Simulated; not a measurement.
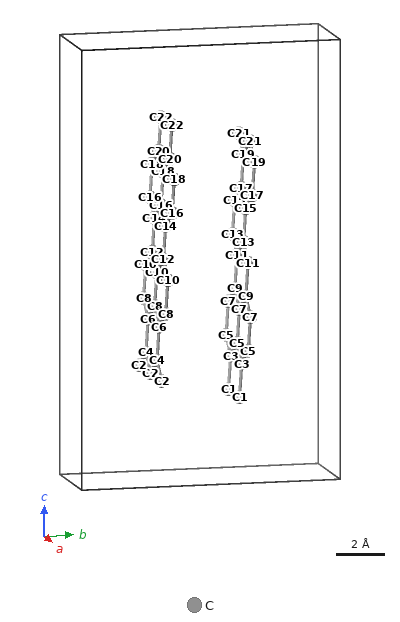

*The input geometry (ball-and-stick view of the 2 repeat of the cell, with the vacuum cut short, seen slightly off an axis; atoms are numbered from 1 in the order of the input). An atom can appear more than once, as a periodic image.*

Near neighbours in the periodic cell (some may lie outside the picture): C has 1 C at 1.42 Å; C has 2 C at 1.42 Å; C has 3 C at 1.42 Å.

# C: single-point calculation (part 1 of 2)

System: C (slab, 22 atoms in the cell).
Method: DFT PBEsol, scalar-relativistic, plane waves, PAW, no spin polarisation.

The structure derives from an entry of the Crystallography Open Database. It belongs to a series of runs on one base structure; here: (1 0 1) slab cut from the bulk. Figures and captions count atoms from 1; the log counts them from 0 in places.

The program's output
```
Warning: crystal.symmetry: narrowed to the stabiliser of the k-point mesh — unitary ops 2 → 1; excluded 1 operation that carries a point of the 14×3×1 mesh (shift [0, 0, 0]) off the mesh (the run samples exactly the mesh kpoints.mp_grid names, as under crystal.symmetry.detect: false, and its converged state has the mesh's symmetry, not the crystal's; ε∞, the Born charges and the force constants of a linear response (`dielectric:` by the response, `phonons.method: dfpt`) are averaged over those of the crystal's operations that the state keeps within a tolerance, where `mesh_tensors`, `unaveraged_element` or `gamma_mean_max_change_ev_ang2` stands beside them; a row that `dielectric.field_direction` solves alone is averaged likewise, with nothing beside; a Γ-centred mesh of equal divisions is mapped onto itself by every operation and keeps the whole group, as does a half-shifted one under kpoints.further_shifts: images)
Engine: dft, x86_64-unknown-linux-gnu
Pseudopotentials: kind: paw
Pseudopotential: C, paw, valence charge 4, recommended cutoff 420 eV (normal), C.paw
Functional definition: PBEsol
  exchange = pbesol_x
  correlation = pbesol_c
Crystal: 22 atoms, lattice volume = 728.784 Å³
Basis set: ecut = 420 eV, 14225 PW (Γ), exchange–correlation on 36×160×360 points (8 copies of the dense FFT grid, shifted against one another)
Bands: 66, of which v1, the nominal top of the filled ones, is band 44 counted from 1 (43 counted from 0)
Symmetry: 1 space group operations
k-points: 22 of 42 (time reversal used)
Non-local potential: C, projectors of the file, l = 0: 2, l = 1: 2, l = 2: 1
PAW form: soft (Blöchl's): semilocal exchange-correlation on the pseudo side does not see the compensation charge
PAW frozen core: C, regenerated for the run's functional, and the local potential with it (the file was generated under x = pbe(κ = 0.804, μ = 0.2195149727645171), c = pbe(β = 0.06672455060314922))
PAW one-centre angular grid: C, 110 points (default); XC on 64 Gauss nodes
Initial density: superposition of atomic densities (neutral atoms: chi_scale 0, normalization atom), corrected by the library's trained network
Initial wavefunctions: pseudopotential atomic-orbital guess
Functional: x = pbesol(κ = 0.804, μ = 0.12345679012345678), c = pbesol(β = 0.046)
SCF iter   1: F=—  HF=-5411.002625 eV  |F-HF|=—  |Δ(HF+E_count)|=         —  Δρ=2.24e-2  dr2=9.72e0  ethr=1.77e-3  p=0.000 e·Å  D=3.21e-12 V/Å  ΔV_dip=-0.00 eV  dr2_dipole=1.74e-8  V_vac-E_F(+/−)=7.35/7.35 eV  ⟨swp⟩=12.7  Hψ=10290  notcnv=0  defer=183
efield: sawtooth ramp at fractional position 0.9800 (placed from the atoms, in the widest stretch of the axis that holds none; the zero of the levels goes with the place), width 0.0400; the density the first Hamiltonian is built on has a dipole p = 0.000 e·Å; the dipole correction subtracts the counter field D = 3.21e-12 V/Å, which shifts the + side's vacuum level by -0.00 eV against the − side's; the planar-averaged density in the ramp window peaks in size at 4.0e-5 e/Å³
preconditioner: auto → LDOS  [insulator: Δε(μ)=0.359 eV  Ē_g=13.512 eV  σ=0.100 eV  W_gap=0.74  n_scr=86 (ndim 8)  ℏωp=12.9 eV  f_vac=0.652  D(μ)=5.75/eV (n_scr^D=34)  ε∞_Penn≈1.9  β→1.0]
SCF iter   2: F=—  HF=-5413.561116 eV  |F-HF|=—  |Δ(HF+E_count)|=    2.56e0  Δρ=4.69e-2  dr2=6.44e1  ethr=1.77e-3  p=-0.000 e·Å  D=-1.34e-5 V/Å  ΔV_dip=0.00 eV  dr2_dipole=1.10e-5  V_vac-E_F(+/−)=6.79/6.79 eV  ⟨swp⟩=2.5  Hψ=2587  notcnv=0  defer=360  recentre
SCF iter   3: F=—  HF=-5410.520987 eV  |F-HF|=—  |Δ(HF+E_count)|=    3.04e0  Δρ=1.16e-2  dr2=2.01e0  ethr=1.77e-3  p=-0.000 e·Å  D=-3.81e-5 V/Å  ΔV_dip=0.00 eV  dr2_dipole=2.89e-4  V_vac-E_F(+/−)=7.13/7.13 eV  ⟨swp⟩=2.5  Hψ=2551  notcnv=0  defer=211
SCF iter   4: F=—  HF=-5410.388386 eV  |F-HF|=—  |Δ(HF+E_count)|=   1.33e-1  Δρ=3.75e-3  dr2=1.38e-1  ethr=1.77e-3  p=-0.000 e·Å  D=-4.84e-6 V/Å  ΔV_dip=0.00 eV  dr2_dipole=1.32e-5  V_vac-E_F(+/−)=6.94/6.94 eV  ⟨swp⟩=2.0  Hψ=1753  notcnv=0  defer=278
SCF iter   5: F=—  HF=-5410.371107 eV  |F-HF|=—  |Δ(HF+E_count)|=   1.73e-2  Δρ=2.65e-3  dr2=6.66e-2  ethr=1.56e-4  p=0.000 e·Å  D=9.87e-6 V/Å  ΔV_dip=-0.00 eV  dr2_dipole=2.45e-5  V_vac-E_F(+/−)=6.89/6.89 eV  ⟨swp⟩=2.3  Hψ=1770  notcnv=0  defer=316
SCF iter   6: F=—  HF=-5410.365927 eV  |F-HF|=—  |Δ(HF+E_count)|=   5.18e-3  Δρ=1.56e-3  dr2=1.58e-2  ethr=7.56e-5  p=0.000 e·Å  D=6.38e-6 V/Å  ΔV_dip=-0.00 eV  dr2_dipole=2.67e-5  V_vac-E_F(+/−)=6.87/6.87 eV  ⟨swp⟩=2.5  Hψ=1588  notcnv=0  defer=316
SCF iter   7: F=—  HF=-5410.363889 eV  |F-HF|=—  |Δ(HF+E_count)|=   2.04e-3  Δρ=4.67e-4  dr2=3.43e-3  ethr=1.79e-5  p=0.000 e·Å  D=3.99e-6 V/Å  ΔV_dip=-0.00 eV  dr2_dipole=1.05e-5  V_vac-E_F(+/−)=6.87/6.87 eV  ⟨swp⟩=2.7  Hψ=2108  notcnv=0  defer=314
SCF iter   8: F=—  HF=-5410.363713 eV  |F-HF|=—  |Δ(HF+E_count)|=   1.76e-4  Δρ=2.46e-4  dr2=4.94e-4  ethr=3.89e-6  p=0.000 e·Å  D=1.84e-6 V/Å  ΔV_dip=-0.00 eV  dr2_dipole=5.65e-7  V_vac-E_F(+/−)=6.86/6.86 eV  ⟨swp⟩=2.0  Hψ=1202  notcnv=0  defer=314
SCF iter   9: F=—  HF=-5410.363703 eV  |F-HF|=—  |Δ(HF+E_count)|=   9.72e-6  Δρ=1.29e-4  dr2=2.10e-4  ethr=5.62e-7  p=-0.000 e·Å  D=-5.73e-7 V/Å  ΔV_dip=0.00 eV  dr2_dipole=1.47e-7  V_vac-E_F(+/−)=6.86/6.86 eV  ⟨swp⟩=2.4  Hψ=2023  notcnv=0  defer=314
SCF iter  10: F=—  HF=-5410.363725 eV  |F-HF|=—  |Δ(HF+E_count)|=   2.14e-5  Δρ=1.15e-4  dr2=1.07e-4  ethr=2.39e-7  p=-0.000 e·Å  D=-2.69e-6 V/Å  ΔV_dip=0.00 eV  dr2_dipole=2.01e-8  V_vac-E_F(+/−)=6.87/6.87 eV  ⟨swp⟩=2.5  Hψ=1988  notcnv=0  defer=314
SCF iter  11: F=—  HF=-5410.363708 eV  |F-HF|=—  |Δ(HF+E_count)|=   1.63e-5  Δρ=4.59e-5  dr2=1.95e-5  ethr=1.22e-7  p=-0.000 e·Å  D=-2.44e-6 V/Å  ΔV_dip=0.00 eV  dr2_dipole=1.16e-7  V_vac-E_F(+/−)=6.87/6.87 eV  ⟨swp⟩=2.7  Hψ=1913  notcnv=0  defer=314
SCF iter  12: F=—  HF=-5410.363460 eV  |F-HF|=—  |Δ(HF+E_count)|=   2.48e-4  Δρ=1.64e-5  dr2=2.73e-6  ethr=2.21e-8  p=-0.000 e·Å  D=-2.97e-6 V/Å  ΔV_dip=0.00 eV  dr2_dipole=2.10e-8  V_vac-E_F(+/−)=6.87/6.87 eV  ⟨swp⟩=2.1  Hψ=2062  notcnv=0  defer=314
SCF iter  13: F=—  HF=-5410.363461 eV  |F-HF|=—  |Δ(HF+E_count)|=   1.11e-6  Δρ=6.12e-6  dr2=3.52e-7  ethr=3.10e-9  p=-0.000 e·Å  D=-2.63e-6 V/Å  ΔV_dip=0.00 eV  dr2_dipole=1.33e-8  V_vac-E_F(+/−)=6.87/6.87 eV  ⟨swp⟩=2.4  Hψ=2032  notcnv=0  defer=314
SCF iter  14: F=—  HF=-5410.363461 eV  |F-HF|=—  |Δ(HF+E_count)|=   3.03e-7  Δρ=3.07e-6  dr2=1.14e-7  ethr=1.14e-10  p=-0.000 e·Å  D=-2.22e-6 V/Å  ΔV_dip=0.00 eV  dr2_dipole=9.13e-9  V_vac-E_F(+/−)=6.87/6.87 eV  ⟨swp⟩=33.5  Hψ=15528  notcnv=0
SCF iter  15: F=-5410.363462 eV  HF=-5410.363462 eV  |F-HF|=6.65e-8  |Δ(HF+E_count)|=   6.65e-8  Δρ=1.85e-6  dr2=4.88e-8  ethr=1.14e-10  p=-0.000 e·Å  D=-1.84e-6 V/Å  ΔV_dip=0.00 eV  dr2_dipole=6.90e-9  V_vac-E_F(+/−)=6.87/6.87 eV  ⟨swp⟩=11.4  Hψ=9452  notcnv=0
SCF 1 converged in 15 iterations: F = -5410.363462 eV  dr2 = 4.88e-8
  greatest PAW one-centre occupation: 0.714 electrons in one spin orbital (limit 2), on the C atom at site 21 (counted from 0), in its partial waves of l = 0
```

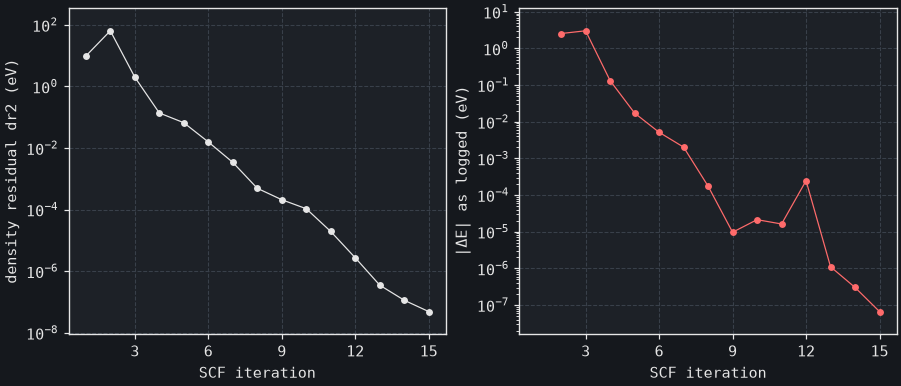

*Convergence of the self-consistent field: density residual dr2 and size of the energy change against the SCF iteration.*

The residual comes down, with one marked jump up, by a factor of about 7, at step 2.

```
WARN: The output density's exchange-correlation potential varies sharply where the density is thin. Do not read a vacuum level from v_tot or v_xc, or from such a field of the output density. On a cell that repeats whose density bears no net charge and no dipole along the vacuum's axis use v_es (v_loc + v_h of the components); under efield.dipole_correction with no amplitude use v_es + v_field, which holds any external_charges[].barrier, or the levels of the report's work_function block, which leave it out; under a non-zero efield.amplitude the vacuum is tilted and has no level; on a cell that repeats and bears such a dipole with no correction it is tilted too, and efield.dipole_correction with no amplitude gives each side of its ramp a level where efield: is served; in a cell that repeats whose density bears a net charge (total_charge, or a fill off its count) it is curved and has none; of a slab under crystal.periodic whose density bears no net charge use v_es, which has a level on each side, short of where the two are joined; of another it falls or rises all the way out and has none; of a slab beside external_charges read slab_vacuum_level instead, which it has where they leave it neutral. The grid or the basis barely resolves most such structure, and the values can differ between equally converged runs; as a rule a tighter scf.convergence.dr2_threshold does not remove it. Where the density itself ripples (under the LDA too) a higher basis.ecutwfc lessens it. The files hold the spikes' plane waves up to the density's cutoff. Files: v_tot_of_output_density and the like, and their columns of v_z.tsv (output.write_potential); v_xc_of_output_density and the like, and their columns of v_comp_z.tsv (output.write_potential_components). Measured: with its Gaussian average of σ = 0.25 Å subtracted twice, the exchange-correlation potential is over 0.1 eV at 7856 of the grid points where the equally averaged density (valence and model cores) is under 1e-3 e/Å³, and 1.12 eV at the most among them, at an averaged density of 2.4e-5 e/Å³. The input density's (outcome.potential() and, of a run that writes arrays, v_tot and v_xc) is over 0.1 eV, so measured, at 7897 points of its own thin density, 1.03 eV at the most. See output.write_potential in the manual, Limitations
SCF converged after 15 iterations
Free energy (F): -5410.363462 eV
Harris-Foulkes:  -5410.363462 eV  (|F-HF|=6.65e-8)
Internal energy: -5410.309076 eV  (E = F + TS)
E sigma→0 (E₀):  -5410.336269 eV
Entropy (-TS):   -0.054386 eV (-2.472 meV/atom)
Fermi energy:    -2.869875 eV
Dipole field:    D = 0.000057 V/Å  (p = 0.000228 e·Å, saw-weighted, corrected)
Work function:   Φ+ = 6.8690 eV   Φ− = 6.8705 eV
Levels:          The Fermi level and band energies are counted from a zero that moves with the ramp; work functions are not
--- Per-component energies (eV) ---
  E_band       = -994.221365
  E_kinetic    = 1956.062491
  E_local      = -45352.312361  (includes V_loc(G=0)·N_el)
  E_nonlocal   = 606.025931
  E_hartree    = 21612.611853
  E_xc         = -1033.233770
  E_vxc        = -1282.714889  (∫ρ·V_xc dr)
  E_paw        = -2095.599891  (= ΣΔE_a)
  E_vpaw       = -146.500716  (= ΣTr[D̂ρ^β])
  E_aug_tail   = 0.000166  (compensation charges beyond the density's cutoff)
  E_efield     = 0.000000  (sawtooth field / dipole correction)
  E_vefield    = 0.000000  (∫n·V_field dr)
  E_ewald      = 18895.672293
  E_core_change = 0.464211  (= ΣΔE_core)
  E_smearing   = -0.054386  (= −TS)
  E_closure    = -0.000000  (closes the sum)
  Σ components = -5410.363462   (vs F -5410.363462, Δ=0.00e0)
--- Forces (eV/Å), atoms counted from 1 ---
  atom   1  C     -0.00001032     0.00696212     1.24908258
  atom   2  C      0.00002917     0.27160302     1.71140728
  atom   3  C      0.00000440    -0.12002450    -1.59799775
  atom   4  C     -0.00003370    -0.20468295    -2.54097741
  atom   5  C     -0.00000575     0.05220071     0.58650372
  atom   6  C      0.00001447    -0.03614141     0.85086679
  atom   7  C      0.00001322    -0.00250423    -0.29904883
  atom   8  C     -0.00001684     0.00183755    -0.09814453
  atom   9  C     -0.00001605     0.01290765     0.12996453
  atom  10  C      0.00001726     0.03800629     0.05205731
  atom  11  C      0.00001555     0.01189775    -0.09739844
  atom  12  C     -0.00001558    -0.01189830     0.09742280
  atom  13  C     -0.00001722    -0.03800677    -0.05205921
  atom  14  C      0.00001602    -0.01290994    -0.12998179
  atom  15  C      0.00001778    -0.00183337     0.09820669
  atom  16  C     -0.00001321     0.00250600     0.29907279
  atom  17  C     -0.00001536     0.03615001    -0.85069899
  atom  18  C      0.00000558    -0.05220280    -0.58652498
  atom  19  C      0.00003066     0.20466312     2.54071660
  atom  20  C     -0.00000422     0.12002501     1.59802629
  atom  21  C     -0.00002630    -0.27161040    -1.71147713
  atom  22  C      0.00001035    -0.00696817    -1.24910438
  max |Σ_I F_I| component: 8.61e-5 eV/Å
```

Cost: the PBEsol single point behind this (22 atoms in its input) took 94 s on 2 threads of Intel Xeon Platinum 8259CL (Skylake/Cascade Lake), with a peak memory of 1.4 GiB. Launch command: `dft run input.yaml --threads 2 --pin off --max-ram 5120MiB --backend cpu --events-out ev --progress --plain --runs-dir out`. The host was shared with other jobs. The program was a development build.
